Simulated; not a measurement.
# A series of single points on SnO

System: SnO (slab, 8 atoms in the cell).
Method: DFT PBE+D3(BJ), scalar-relativistic, plane waves, PAW, no spin polarisation.

The 6 runs differ only in the geometry, by a shift of atoms along one path in a fixed cell. The shift s is measured from run 4: O6 moves along the Cartesian direction (0.00, 0.00, 1.00), and Sn5, O7 and Sn8 with it in fixed proportion. The structure derives from a Materials Project entry.

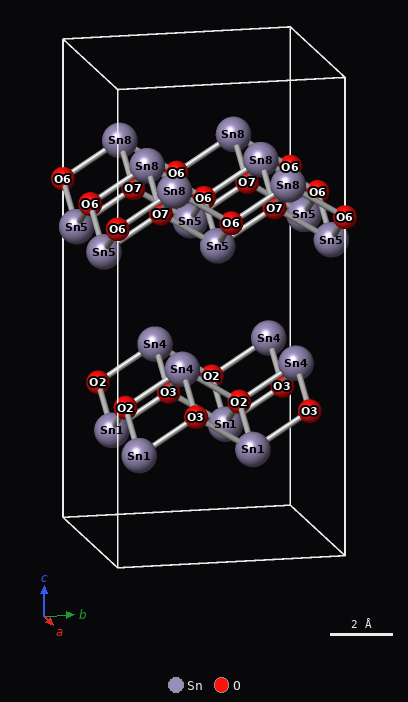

Figure 1. The structure of run 4 (ball-and-stick view of the 2 × 2 repeat of the cell, with the vacuum cut short, seen slightly off an axis; atoms are numbered from 1 in the order of the input).

### Input of run 4
```yaml
crystal:
  lattice:
    - [3.8205591864, -1.44263e-05, 0.0]
    - [1.45052e-05, 3.8205591864, 0.0]
    - [0.0, 0.0, 22.2281054423]
  atoms:
    - { symbol: Sn, position: [0.7499972411, 0.2500027589, 0.2024464033] }
    - { symbol: O, position: [0.2499972411, 0.2500027589, 0.2556235112] }
    - { symbol: O, position: [0.7499972411, 0.7500027589, 0.2556235112] }
    - { symbol: Sn, position: [0.2499972411, 0.7500027589, 0.3088006191] }
    - { symbol: Sn, position: [0.4999972411, 1.0000027589, 0.5022494045] }
    - { symbol: O, position: [-2.7589e-06, 1.0000027589, 0.5554265123] }
    - { symbol: O, position: [0.4999972411, 1.5000027589, 0.5554265123] }
    - { symbol: Sn, position: [-2.7589e-06, 1.5000027589, 0.6086036202] }
basis:
  ecutwfc: 420
kpoints:
  mp_grid: { grid: [7, 7, 1] }
hamiltonian:
  xc: pbe
  dispersion: d3bj
scf:
  occupations: { method: gaussian, width: 0.05 }
output:
  forces: true
  eigenvalues: true
efield:
  axis: 3
  dipole_correction: true
  ramp_width: 0.04
```

Command:
```bash
dft run input.yaml --threads 2 --pin off --max-ram 6144MiB --backend cpu --events-out ev --progress --plain --runs-dir out
```

Run 3 differs from it as follows:
```diff
-    - { symbol: Sn, position: [0.4999972411, 1.0000027589, 0.5022494045] }
-    - { symbol: O, position: [-2.7589e-06, 1.0000027589, 0.5554265123] }
-    - { symbol: O, position: [0.4999972411, 1.5000027589, 0.5554265123] }
-    - { symbol: Sn, position: [-2.7589e-06, 1.5000027589, 0.6086036202] }
+    - { symbol: Sn, position: [0.4999972411, 1.0000027589, 0.4896527394] }
+    - { symbol: O, position: [-2.7589e-06, 1.0000027589, 0.5428298472] }
+    - { symbol: O, position: [0.4999972411, 1.5000027589, 0.5428298472] }
+    - { symbol: Sn, position: [-2.7589e-06, 1.5000027589, 0.5960069551] }
```

### Results, with one run withheld

```csv
run,shift s of O6 (Å),"free energy per atom, from the lowest run given (meV)",gap on the mesh (eV),force along the path (eV/Å)
1,−0.8000,1.66,2.03,0.097
2,−0.5300,0.00,2.29,0.008
3,−0.2800,?,?,?
4,0.0000,2.37,2.60,−0.062
5,0.4000,5.68,2.69,−0.066
6,1.0000,10.08,2.79,−0.049
```

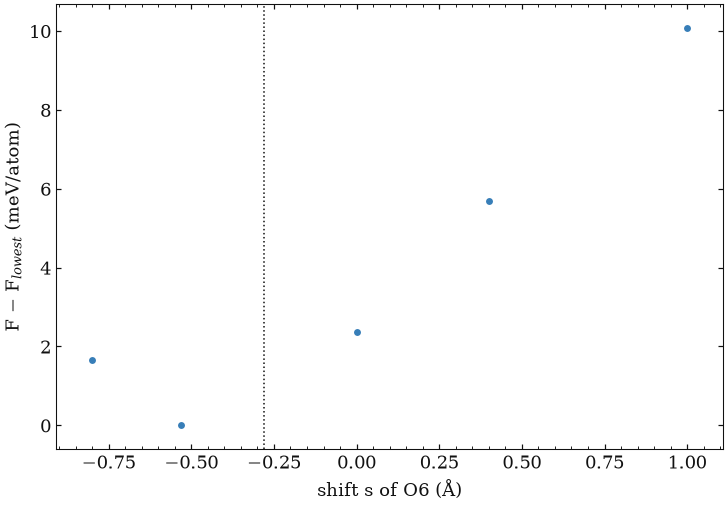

Figure 2. Free energy per atom of the runs given; the dotted line marks run 3.

What should run 3 give?

A cubic polynomial in the coordinate, fitted to the 5 runs given, misses them by at most 0.18 meV per atom. With x = s − 0.0140, it reads F = 2.2968 + 7.968 x + 4.7375 x² − 4.9009 x³ (meV per atom). At run 3 it gives 0.49 meV per atom, and the run itself gives 0.54. The slope of the fit gives a force −dF/ds of −0.031 eV/Å along the path (summed over the atoms that move), and the printed forces give −0.038 eV/Å. The fit has its minimum at s = −0.4674 Å. The gap on the mesh goes, without turning, from 2.03 eV in run 1 to 2.79 eV in run 6; run 3 has 2.48 eV. These are gaps of this functional on this mesh, which can miss the band edges; they aren't the measured gap.

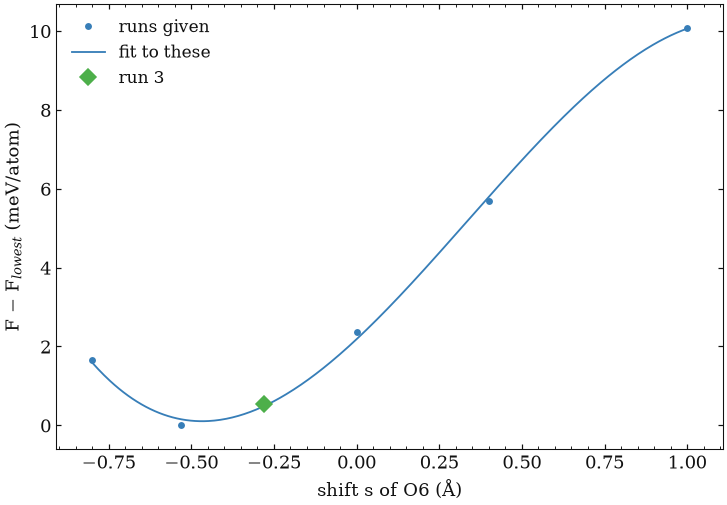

Figure 3. The fit and the withheld run.

### Output, shortened to warnings, some set-up lines, iterations and results (run 3)
```
Basis set: ecut = 420 eV, 6355 PW (Γ), exchange–correlation on 54×54×300 points (8 copies of the dense FFT grid, shifted against one another)
Symmetry: 2 space group operations
k-points: 16 of 49 (time reversal used)
Initial density: superposition of atomic densities (neutral atoms: chi_scale 0, normalization atom), corrected by the library's trained network
[...]
SCF iter   1: F=—  HF=-26367.775507 eV  |F-HF|=—  |Δ(HF+E_count)|=         —  Δρ=2.06e-3  dr2=3.78e-2  ethr=1.77e-3  p=0.000 e·Å  D=3.14e-7 V/Å  ΔV_dip=-0.00 eV  …
SCF iter   2: F=—  HF=-26367.777895 eV  |F-HF|=—  |Δ(HF+E_count)|=   2.39e-3  Δρ=1.76e-3  dr2=1.07e-2  ethr=4.73e-5  p=0.000 e·Å  D=4.16e-5 V/Å  ΔV_dip=-0.00 eV  …
SCF iter   3: F=—  HF=-26367.777750 eV  |F-HF|=—  |Δ(HF+E_count)|=   1.44e-4  Δρ=5.41e-4  dr2=1.63e-3  ethr=1.33e-5  p=0.000 e·Å  D=4.59e-8 V/Å  ΔV_dip=-0.00 eV  …
SCF iter   4: F=—  HF=-26367.779666 eV  |F-HF|=—  |Δ(HF+E_count)|=   1.92e-3  Δρ=1.76e-4  dr2=2.29e-4  ethr=2.04e-6  p=-0.000 e·Å  D=-6.32e-6 V/Å  ΔV_dip=0.00 eV  …
SCF iter   5: F=—  HF=-26367.780034 eV  |F-HF|=—  |Δ(HF+E_count)|=   3.68e-4  Δρ=5.25e-5  dr2=1.98e-5  ethr=2.87e-7  p=0.000 e·Å  D=4.12e-6 V/Å  ΔV_dip=-0.00 eV  …
SCF iter   6: F=—  HF=-26367.779873 eV  |F-HF|=—  |Δ(HF+E_count)|=   1.61e-4  Δρ=2.04e-5  dr2=1.92e-6  ethr=2.48e-8  p=-0.000 e·Å  D=-1.20e-6 V/Å  ΔV_dip=0.00 eV  …
SCF iter   7: F=—  HF=-26367.779876 eV  |F-HF|=—  |Δ(HF+E_count)|=   3.15e-6  Δρ=5.66e-6  dr2=1.22e-7  ethr=2.40e-9  p=-0.000 e·Å  D=-1.28e-6 V/Å  ΔV_dip=0.00 eV  …
SCF iter   8: F=-26367.779877 eV  HF=-26367.779877 eV  |F-HF|=3.64e-12  |Δ(HF+E_count)|=   6.40e-7  Δρ=1.52e-6  dr2=8.17e-9  ethr=1.25e-10  p=0.000 e·Å  D=2.60e-6 V/Å  …
SCF 1 converged in 8 iterations: F = -26367.779877 eV  dr2 = 8.17e-9
SCF converged after 8 iterations
Free energy (F): -26367.779877 eV
Harris-Foulkes:  -26367.779877 eV  (|F-HF|=3.64e-12)
Internal energy: -26367.779877 eV  (E = F + TS)
E sigma→0 (E₀):  -26367.779877 eV
Fermi energy:    2.287970 eV
Dipole field:    D = -0.000013 V/Å  (p = -0.000023 e·Å, saw-weighted, corrected)
Work function:   Φ+ = 3.8546 eV   Φ− = 3.8544 eV
Levels:          The Fermi level and band energies are counted from a zero that moves with the ramp; work functions are not
--- Per-component energies (eV) ---
  E_band       = -992.018766
  E_kinetic    = 1444.757855
  E_local      = -40997.755706  (includes V_loc(G=0)·N_el)
  E_nonlocal   = 63.443154
  E_hartree    = 20408.165936
  E_xc         = -1824.990668
  E_vxc        = -759.440975  (∫ρ·V_xc dr)
  E_paw        = -17175.007136  (= ΣΔE_a)
  E_vpaw       = -1559.362841  (= ΣTr[D̂ρ^β])
  E_aug_tail   = 0.009623  (compensation charges beyond the density's cutoff)
  E_efield     = 0.000000  (sawtooth field / dipole correction)
  E_vefield    = 0.000000  (∫n·V_field dr)
  E_ewald      = 11714.850484
  E_disp       = -1.253418  (pairwise vdW)
  E_smearing   = -0.000000  (= −TS)
  E_closure    = 0.000000  (closes the sum)
  Σ components = -26367.779877   (vs F -26367.779877, Δ=0.00e0)
--- Forces (eV/Å), atoms counted from 1 ---
  atom   1  Sn    -0.00554887    -0.00554883     0.01773360
  atom   2  O      0.01085499    -0.02877420     0.00666894
  atom   3  O     -0.02877411     0.01085520     0.00666894
  atom   4  Sn    -0.03028733    -0.03028711     0.00731160
  atom   5  Sn     0.03028623     0.03028600    -0.00735961
  atom   6  O      0.02877520    -0.01085526    -0.00664100
  atom   7  O     -0.01085504     0.02877528    -0.00664100
  atom   8  Sn     0.00554888     0.00554883    -0.01773586
  max |Σ_I F_I| component: 5.62e-6 eV/Å
```

Cost: 6 timed runs behind this (PBE+D3(BJ) single point; inputs of 8 atoms) took 6.6 to 7.8 s of wall time each (median 6.9 s), on 2 threads of Intel Xeon 6975P-C (Granite Rapids). The hosts were shared with other jobs. The program was a development build.
